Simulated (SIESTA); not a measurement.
**Energy of Bi₂Te₂Se along an even scaling of the cell**

System: Bi₂Te₂Se (R-3m, 5 atoms in the cell).
Method: Kohn-Sham DFT of a periodic cell, PBEsol, PseudoDojo 0.4 standard, converted to PSML, no spin polarisation (SIESTA 5.4.2).

The 7 runs differ only in the geometry, by an even scaling of the cell at fixed fractional positions. The structure derives from a Materials Project entry.

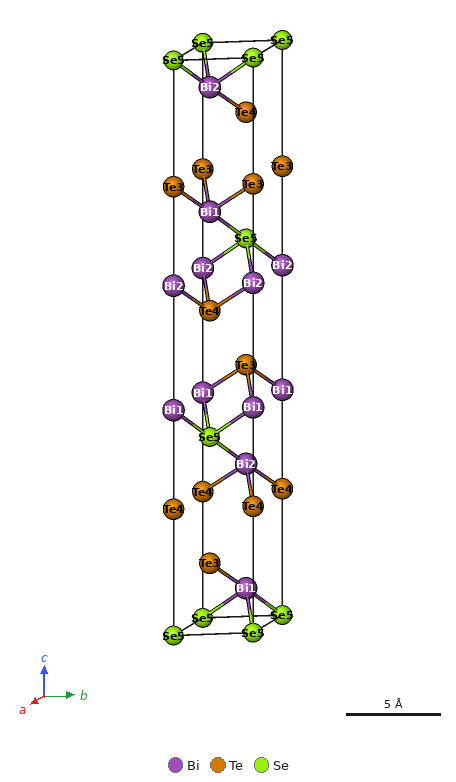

Figure 1. The structure of run 4 (ball-and-stick view of the cell 3 times as large as that of the calculation, set on its symmetry axes, seen slightly off an axis; atoms are numbered from 1 in the order of the input). An atom can appear more than once, as a periodic image.

## Input of run 4
```
SystemName                      Bi2Te2Se
SystemLabel                     Bi2Te2Se
NumberOfSpecies                 3
NumberOfAtoms                   5
%block ChemicalSpeciesLabel
  1  83 Bi
  2  52 Te
  3  34 Se
%endblock ChemicalSpeciesLabel

LatticeConstant                 1.0 Ang
%block LatticeVectors
     2.1609687617     1.2476358963    10.5855712543
    -2.1609687617     1.2476358963    10.5855712543
     0.0000000000    -2.4952717926    10.5855712543
%endblock LatticeVectors
AtomicCoordinatesFormat         Fractional
%block AtomicCoordinatesAndAtomicSpecies
     0.3917212400     0.3917212400     0.3917212400  1  Bi
     0.6082787600     0.6082787600     0.6082787600  1  Bi
     0.7804048700     0.7804048700     0.7804048700  2  Te
     0.2195951300     0.2195951300     0.2195951300  2  Te
     0.0000000000     0.0000000000     0.0000000000  3  Se
%endblock AtomicCoordinatesAndAtomicSpecies

%block kgrid.MonkhorstPack
    7   0   0  0.0
    0   7   0  0.0
    0   0   7  0.0
%endblock kgrid.MonkhorstPack
XC.Functional                   GGA
XC.Authors                      PBEsol
PAO.BasisSize                   DZP
PAO.EnergyShift                 0.003 Ry
Mesh.Cutoff                     500 Ry
OccupationFunction              FD
ElectronicTemperature           0.05 eV
MaxSCFIterations                120
SCF.MustConverge                false
SCF.Mixer.Method                Pulay
SCF.Mixer.Weight                0.25
SCF.Mixer.History               8
SCF.DM.Tolerance                5.0e-05
SCF.H.Tolerance                 1.0e-03 eV
WriteForces                     true
Charge.Mulliken                 end
%block PAO.Basis
  Bi 4
  n=6 0 2
    5.772 0.000
  n=6 1 2
    8.065 0.000
  n=5 2 2
    3.889 0.000
  n=6 2 1
    8.065
  Te 4
  n=5 0 2
    5.613 0.000
  n=5 1 2
    7.253 0.000
  n=4 2 2
    3.260 0.000
  n=5 2 1
    7.253
  Se 4
  n=4 0 2
    5.129 0.000
  n=4 1 2
    6.708 0.000
  n=3 2 2
    2.662 0.000
  n=4 2 1
    6.708
%endblock PAO.Basis
```

Command:
```bash
siesta Bi2Te2Se.fdf > Bi2Te2Se.out 2>&1
```

Run 5 differs from it as follows:
```diff
-     2.1609687617     1.2476358963    10.5855712543
-    -2.1609687617     1.2476358963    10.5855712543
-     0.0000000000    -2.4952717926    10.5855712543
+     2.1752802302     1.2558986265    10.6556764182
+    -2.1752802302     1.2558986265    10.6556764182
+     0.0000000000    -2.5117972530    10.6556764182
```

## Results, with one run withheld

```csv
run,volume per atom (Å³),"free energy per atom, from the lowest run given (meV)",pressure (GPa),gap on the mesh (eV)
1,32.193,15.50,3.08,0.40
2,32.878,5.20,1.77,0.41
3,33.563,0.24,0.59,0.43
4,34.248,0.00,−0.45,0.43
5,34.933,?,?,?
6,35.618,12.10,−2.23,0.45
7,36.303,23.28,−2.97,0.46
```

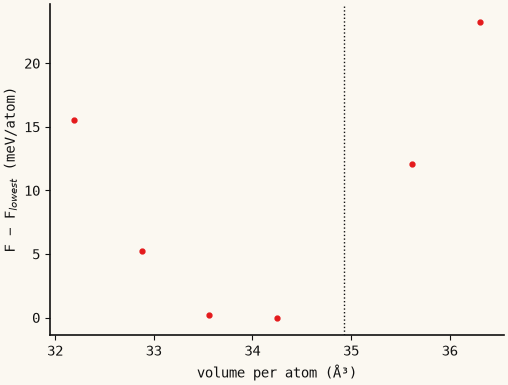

Figure 2. Free energy per atom of the runs given; the dotted line marks run 5.

What should run 5 give?

A cubic polynomial in V^(−2/3) (the Birch–Murnaghan form), fitted to the 6 runs given, misses them by at most 0.06 meV per atom. With x = V^(−2/3) − 0.09513 Å⁻², it reads F = −0.31068 − 789.78 x + 1.3576e+06 x² + 5.864e+06 x³ (meV per atom). At run 5 it gives 4.16 meV per atom, and the run itself gives 3.97. The slope of the fit gives a pressure −dF/dV of −1.42 GPa there, and the run prints −1.38 GPa. The fit has its minimum at 33.926 Å³ per atom, where V d²F/dV² gives 52.1 GPa. Cell shape and fractional positions are held, so this is the stiffness under even scaling; the relaxed bulk modulus wasn't computed and can be far lower in a crystal of layers, chains or molecules like this one. The gap on the mesh goes, without turning, from 0.40 eV in run 1 to 0.46 eV in run 7; run 5 has 0.44 eV. These are gaps of this functional on this mesh, which can miss the band edges; they aren't the measured gap.

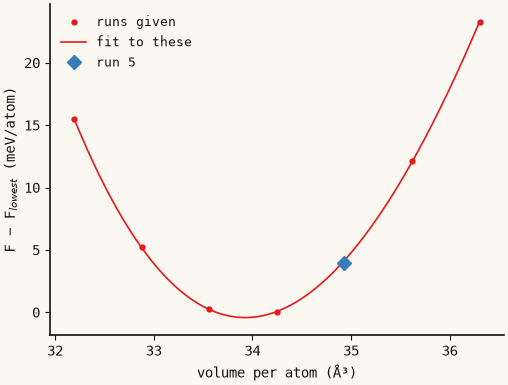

Figure 3. The fit and the withheld run.

## Some lines of the output (run 5)
```
[...]
outcell: Cell volume (Ang**3)        :    174.6635
stepf: Fermi-Dirac step function
siesta: Etot    =    -13449.127421
siesta: FreeEng =    -13449.127426
        iscf     Eharris(eV)        E_KS(eV)     FreeEng(eV)     dDmax    Ef(eV) dHmax(eV)
siesta: E_KS(eV) =           -13450.5323
siesta: E_KS - E_eggbox =    -13450.5323
siesta: Etot    =    -13450.532311
siesta: FreeEng =    -13450.532399
siesta:         Fermi =      -4.479065
siesta: Cell volume =        174.663465 Ang**3
    Orbital volume contribution        =           4.856796 eV
```

Notes: Points of doubt noted for this run: mulliken charges of long orbitals. Spin–orbit coupling is left out, which matters for Bi. With a small basis of atomic orbitals these values can differ much from converged plane-wave results.

Cost: 7 timed runs behind this (PBEsol single point; inputs of 5 atoms) needed 5 to 7.6 min of wall time each (median 5.3 min), on one thread of Arm Neoverse V1 or Intel Xeon 6975P-C (Granite Rapids). The hosts were shared with other jobs, which can slow a run.
